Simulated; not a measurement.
**Single-point calculation of HgS**

System: HgS (P3₂21, 6 atoms in the cell).
Method: DFT PBE, scalar-relativistic, plane waves, PAW, no spin polarisation.

The structure derives from an entry of the Crystallography Open Database. Figures and captions count atoms from 1; the log counts them from 0 in places.

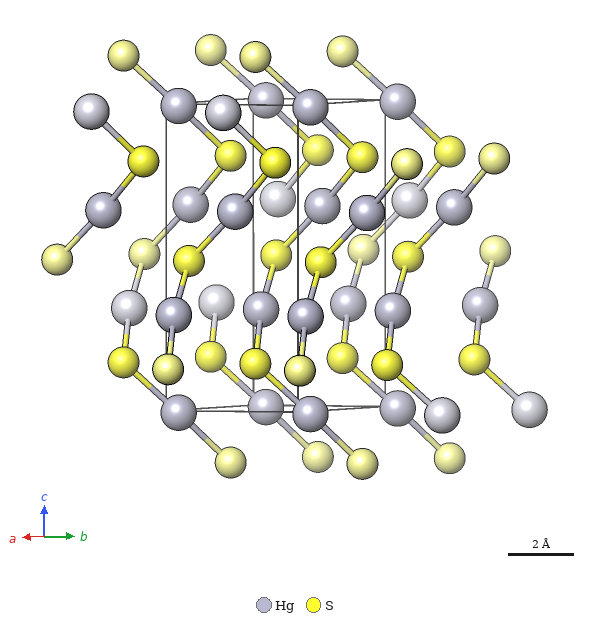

**Figure 1.** The input geometry (ball-and-stick view of the cell of the calculation, repeated 2 × 2 × 1, seen at an oblique angle; neighbours outside the cell are drawn fainter). Near neighbours in the crystal (not all of them lie inside the picture): Hg has 2 S at 2.37 Å; S has 2 Hg at 2.37 Å.

Input file:
```yaml
crystal:
  lattice:
    - [4.1450024166, 0.0, 0.0]
    - [-2.0725012084, 3.5896773916, 0.0]
    - [0.0, 0.0, 9.4960008728]
  atoms:
    - { symbol: Hg, position: [0.7198, 0.0, 0.6666666667] }
    - { symbol: Hg, position: [0.0, 0.7198, 0.3333333333] }
    - { symbol: Hg, position: [0.2802, 0.2802, 0.0] }
    - { symbol: S, position: [0.4889, 0.0, 0.1666666667] }
    - { symbol: S, position: [0.0, 0.4889, 0.8333333333] }
    - { symbol: S, position: [0.5111, 0.5111, 0.5] }
basis:
  ecutwfc: 420
kpoints:
  mp_grid: { grid: [6, 6, 2] }
hamiltonian:
  xc: pbe
scf:
  occupations: { method: gaussian, width: 0.1 }
output:
  forces: true
  stress: true
  eigenvalues: true
```

Run as:
```bash
dft run input.yaml --threads 4 --pin off --max-ram 7168MiB --backend cpu --events-out ev --progress --plain --runs-dir out
```

Output:
```
Engine: dft, aarch64-unknown-linux-gnu
Pseudopotentials: kind: paw
Pseudopotential: Hg, paw, valence charge 20, recommended cutoff 420 eV (normal), Hg.paw
Pseudopotential: S, paw, valence charge 6, recommended cutoff 420 eV (normal), S.paw
Functional definition: PBE
  parameter kappa = 0.804
  parameter beta = 0.06672455060314922
  exchange = pbe_x(kappa = kappa, mu = beta*pi^2/3)
  correlation = pbe_c(beta = beta)
Crystal: 6 atoms, lattice volume = 141.293 Å³
Basis set: ecut = 420 eV, 2683 PW (Γ), exchange–correlation on 60×60×128 points (8 copies of the dense FFT grid, shifted against one another)
Bands: 47, of which v1, the nominal top of the filled ones, is band 39 counted from 1 (38 counted from 0)
Symmetry: 6 space group operations
Space group: P3221 (ITA 154), of the structure as read, at distance tolerance 5.2e-5 Å
k-points: 14 of 72 (time reversal used)
Non-local potential: Hg, projectors of the file, l = 0: 3, l = 1: 2, l = 2: 2, l = 3: 1
Non-local potential: S, projectors of the file, l = 0: 2, l = 1: 2, l = 2: 2
PAW form: soft (Blöchl's): semilocal exchange-correlation on the pseudo side does not see the compensation charge
PAW one-centre angular grid: Hg, 590 points (default); XC on 64 Gauss nodes
PAW one-centre angular grid: S, 110 points (default); XC on 64 Gauss nodes
Initial density: superposition of atomic densities (neutral atoms: chi_scale 0, normalization atom), corrected by the library's trained network
Initial wavefunctions: pseudopotential atomic-orbital guess
Functional: x = pbe(κ = 0.804, μ = 0.2195149727645171), c = pbe(β = 0.06672455060314922)
SCF iter   1: F=—  HF=-44147.266090 eV  |F-HF|=—  |Δ(HF+E_count)|=         —  Δρ=1.52e-3  dr2=2.37e-3  ethr=1.77e-3  ⟨swp⟩=7.1  Hψ=2637  notcnv=0  defer=1
preconditioner: auto → Resta (q_TF=auto, 2.471 Å⁻¹)  ε∞=6.0  [insulator: Δε(μ)=1.446 eV  Ē_g=10.317 eV  σ=0.100 eV  W_gap=1.00  n_scr=36 (ndim 8)  ℏωp=23.0 eV  f_vac=0.026  D(μ)=0.00/eV (n_scr^D=0)  ε∞_Penn≈6.0]
SCF iter   2: F=—  HF=-44147.268415 eV  |F-HF|=—  |Δ(HF+E_count)|=   2.33e-3  Δρ=7.46e-4  dr2=4.31e-4  ethr=3.04e-6  ⟨swp⟩=2.4  Hψ=1279  notcnv=0  defer=1
SCF iter   3: F=—  HF=-44147.268711 eV  |F-HF|=—  |Δ(HF+E_count)|=   2.96e-4  Δρ=2.08e-4  dr2=4.51e-5  ethr=5.52e-7  ⟨swp⟩=2.0  Hψ=980  notcnv=0
automatic band count: iteration 3 solves 46 bands in place of 47: the levels show a gap, and the empty bands left out lie too high to hold charge; the band table lists the bands solved (type scf.n_extra_bands for more)
SCF iter   4: F=—  HF=-44147.268736 eV  |F-HF|=—  |Δ(HF+E_count)|=   2.47e-5  Δρ=4.40e-5  dr2=3.04e-6  ethr=5.79e-8  ⟨swp⟩=2.0  Hψ=993  notcnv=0
SCF iter   5: F=—  HF=-44147.268737 eV  |F-HF|=—  |Δ(HF+E_count)|=   1.34e-6  Δρ=1.49e-5  dr2=3.75e-7  ethr=3.90e-9  ⟨swp⟩=2.6  Hψ=1055  notcnv=0
SCF iter   6: F=-44147.268738 eV  HF=-44147.268738 eV  |F-HF|=1.81e-8  |Δ(HF+E_count)|=   1.57e-7  Δρ=3.53e-6  dr2=1.96e-8  ethr=1.28e-10  ⟨swp⟩=7.9  Hψ=2474  notcnv=0
SCF 1 converged in 6 iterations: F = -44147.268738 eV  dr2 = 1.96e-8
  greatest PAW one-centre occupation: 1.000 electrons in one spin orbital (limit 2), on the Hg atom at site 2 (counted from 0), in its partial waves of l = 0
```

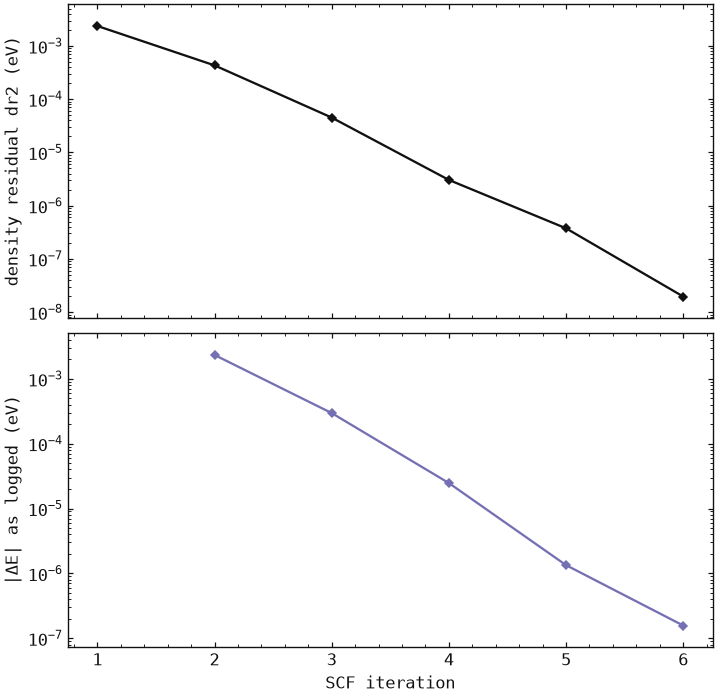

**Figure 2.** Convergence of the self-consistent field: density residual dr2 and size of the energy change against the SCF iteration. The residual falls at every step.

```
SCF converged after 6 iterations
Free energy (F): -44147.268738 eV
Harris-Foulkes:  -44147.268738 eV  (|F-HF|=1.81e-8)
Internal energy: -44147.268738 eV  (E = F + TS)
E sigma→0 (E₀):  -44147.268738 eV
Fermi energy:    9.623948 eV
--- Per-component energies (eV) ---
  E_band       = -1423.331432
  E_kinetic    = 2130.991659
  E_local      = -9767.186166  (includes V_loc(G=0)·N_el)
  E_nonlocal   = 303.546486
  E_hartree    = 4147.632768
  E_xc         = -952.221053
  E_vxc        = -1048.667967  (∫ρ·V_xc dr)
  E_paw        = -31633.418941  (= ΣΔE_a)
  E_vpaw       = -1337.276339  (= ΣTr[D̂ρ^β])
  E_aug_tail   = 0.002792  (compensation charges beyond the density's cutoff)
  E_ewald      = -8376.616284
  E_smearing   = -0.000000  (= −TS)
  E_closure    = -0.000000  (closes the sum)
  Σ components = -44147.268738   (vs F -44147.268738, Δ=0.00e0)
--- Forces (eV/Å), atoms counted from 1 ---
  atom   1  Hg     0.01552963     0.00000000     0.00000000
  atom   2  Hg    -0.00776482     0.01344906     0.00000000
  atom   3  Hg    -0.00776482    -0.01344906     0.00000000
  atom   4  S      0.33355241     0.00000000    -0.00000000
  atom   5  S     -0.16677621     0.28886486    -0.00000000
  atom   6  S     -0.16677621    -0.28886486     0.00000000
  max |Σ_I F_I| component: 8.33e-17 eV/Å
--- Stress (GPa, compression-positive) ---
        4.074118      -0.000000      -0.000000
       -0.000000       4.074118      -0.000000
       -0.000000      -0.000000       4.493888
  P = ⅓ Tr σ = 4.2140 GPa (42.140 kbar)
--- Band table (eV; the first three rows and the last of 14) ---
  k-point 0: bands = ["-105.3009", "-105.3008", "-105.3008", "-53.8990", "-53.8990", "-53.8978", "-53.7004", "-53.7001", "-53.7001", "-53.6800", "-53.6800", "-53.6795", "-4.4179", "-3.4522", "-3.4522", "1.6358", "1.6358", "2.1032", "2.1370", "2.1370", "2.4436", "2.5717", "2.6552", "2.6552", "2.8924", "2.8924", "2.9922", "2.9922", "3.0558", "3.0569", "4.7809", "4.7809", "7.0525", "7.4952", "7.4952", "7.5244", "8.5769", "8.8962", "8.8962", "10.3439", "12.2861", "12.2861", "13.8297", "13.8297", "14.5843", "15.5509"]
  k-point 1: bands = ["-105.3009", "-105.3009", "-105.3008", "-53.8995", "-53.8982", "-53.8982", "-53.7003", "-53.7003", "-53.7000", "-53.6802", "-53.6797", "-53.6797", "-4.1420", "-4.1420", "-2.9777", "1.0427", "1.9867", "1.9867", "2.2742", "2.4411", "2.4411", "2.4576", "2.6326", "2.6326", "2.9084", "2.9331", "2.9600", "2.9600", "3.0738", "3.0738", "4.6666", "5.7014", "5.7014", "7.5215", "7.6170", "7.6170", "8.8240", "8.8924", "8.8924", "11.2644", "11.2644", "11.9394", "13.7470", "14.8277", "14.8277", "15.5968"]
  k-point 2: bands = ["-105.3009", "-105.3008", "-105.3008", "-53.8991", "-53.8991", "-53.8978", "-53.7005", "-53.7002", "-53.7001", "-53.6801", "-53.6800", "-53.6796", "-4.2897", "-3.4375", "-3.3982", "1.5848", "1.6175", "2.1267", "2.2111", "2.3145", "2.4570", "2.5990", "2.6837", "2.6890", "2.8745", "2.9025", "2.9511", "3.0160", "3.0690", "3.1054", "4.8096", "4.9181", "6.1556", "6.8047", "7.4326", "7.8145", "8.1465", "8.5328", "8.7850", "10.8532", "12.4508", "12.7857", "13.1971", "13.7499", "14.6358", "15.3361"]
  k-point 13: bands = ["-105.3008", "-105.3008", "-105.3008", "-53.8996", "-53.8984", "-53.8984", "-53.7006", "-53.7006", "-53.7003", "-53.6801", "-53.6800", "-53.6800", "-3.6249", "-3.6249", "-3.1259", "1.2401", "2.1959", "2.1959", "2.3914", "2.5290", "2.5290", "2.5935", "2.7219", "2.7219", "3.0030", "3.0475", "3.0675", "3.0675", "3.1912", "3.1912", "4.7799", "4.9593", "4.9593", "6.3512", "6.3512", "6.8923", "6.9642", "6.9642", "8.3445", "11.6699", "12.3246", "12.3246", "13.8640", "13.8640", "14.0610", "15.3234"]
```

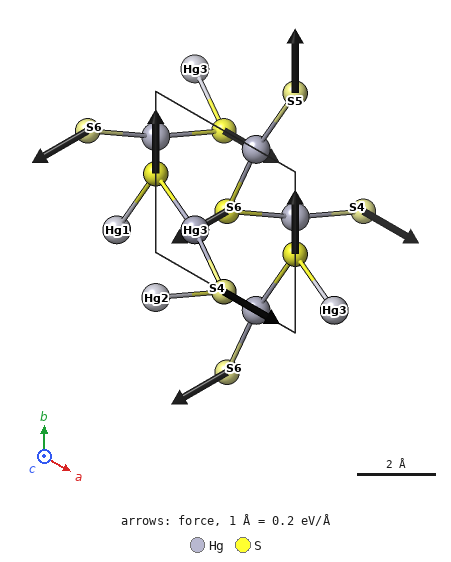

**Figure 3.** Forces on the atoms as black arrows (ball-and-stick view of the cell of the calculation, along the c axis; neighbours outside the cell are drawn fainter; atoms are numbered from 1 in the order of the input); the smallest are left out. The largest act on all 3 S atoms (0.33 eV/Å). The geometry is not a stationary point of this energy.

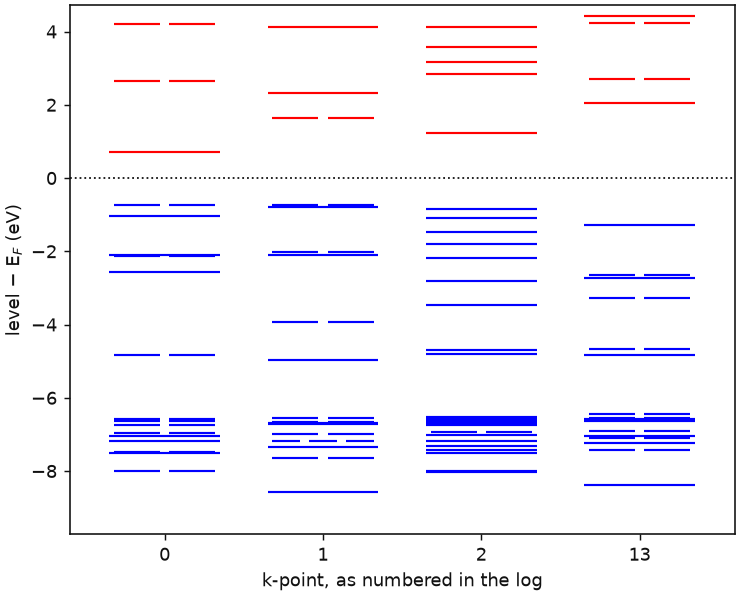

**Figure 4.** Kohn–Sham levels near the Fermi level (dotted) at the few k-points that the log prints; levels within 0.02 eV of each other stand side by side. Among these points the highest filled and lowest empty levels are 1.45 eV apart, which is the gap on the mesh.

Key numbers:

- outcome: converged
- space group (tolerance 0.01 Å): P3₂21 (154)
- electrons treated: 78
- free energy: −44147.2687 eV
- Fermi energy: 9.624 eV
- gap on the k-point mesh: 1.45 eV
- pressure: 4.21 GPa
- largest force (length of the vector): 0.334 eV/Å
- hardware: 4 threads of Arm Neoverse V2, 24 GiB of memory available, shared host
- wall time: 1.9 s (CPU time 5.6 s)
- peak memory: 0.44 GiB

Spin–orbit coupling is left out, which matters for Hg.
